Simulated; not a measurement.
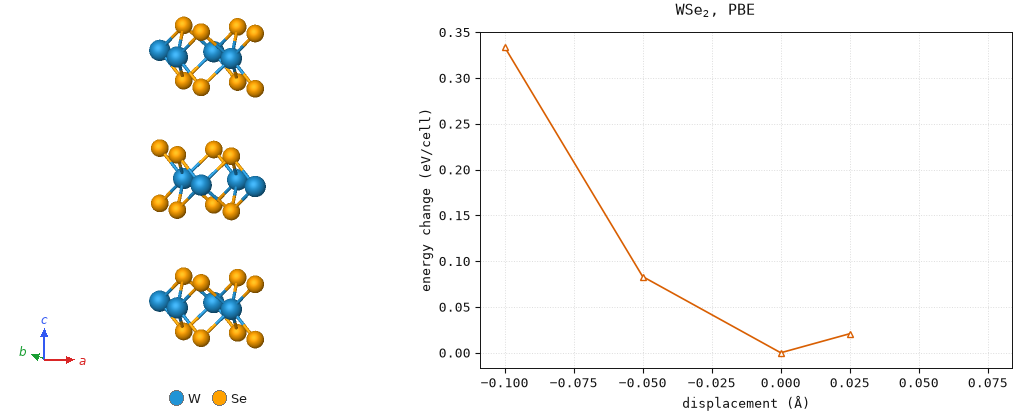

The figure shows the energy change against displacement for WSe₂, space group P-6m2 (No. 187). The slab (repeated in the plane, vacuum cut away) is drawn beside the plot.

Structure:
```yaml
crystal:
  lattice:
    - [3.32061, 0.00000, 0.00000]
    - [-1.66030, 2.87573, 0.00000]
    - [0.00000, 0.00000, 31.02097]
  atoms:
    - { symbol: W, position: [0.66667, 0.33333, 0.00000] }
    - { symbol: W, position: [0.33333, 0.66667, 0.75435] }
    - { symbol: W, position: [0.33333, 0.66667, 0.24565] }
    - { symbol: Se, position: [0.33333, 0.66667, 0.05410] }
    - { symbol: Se, position: [0.66667, 0.33333, 0.80845] }
    - { symbol: Se, position: [0.66667, 0.33333, 0.29975] }
    - { symbol: Se, position: [0.33333, 0.66667, 0.94590] }
    - { symbol: Se, position: [0.66667, 0.33333, 0.70025] }
    - { symbol: Se, position: [0.66667, 0.33333, 0.19155] }
```

Computed with an electronic-structure code: all atoms of one element of a crystal moved along a line, all else fixed, by plane-wave density functional theory with PAW datasets, free energies less that of the undisturbed cell; scalar-relativistic. Level: PBE, no spin polarisation.

wave cutoff 420 eV; k mesh 12×12×1; occupations Gaussian; smearing width 0.05 eV; k shift (0, 0, 0) (mesh steps); start relaxed; moved element W; direction (0, −0.7524, 0.6587) (Cartesian unit vector).

The point at displacement 0.075 Å is left out of the plot. What does the calculation give there?

| displacement (Å) | energy change (eV/cell) |
| --- | --- |
| 0.075 | 0.1869 |

Cost: 5 of the runs behind this (PBE single point; inputs of 9 atoms) needed 14 to 61 s of wall time each (median 56 s), on 2 threads of Intel Xeon 6975P-C (Granite Rapids) or Intel Xeon at 2.7 GHz. Launch command: `dft run input.yaml --threads 2 --pin off --max-ram 5120MiB --backend cpu --events-out ev --progress --plain --runs-dir out`. The hosts were shared with other jobs. The program was a development build.
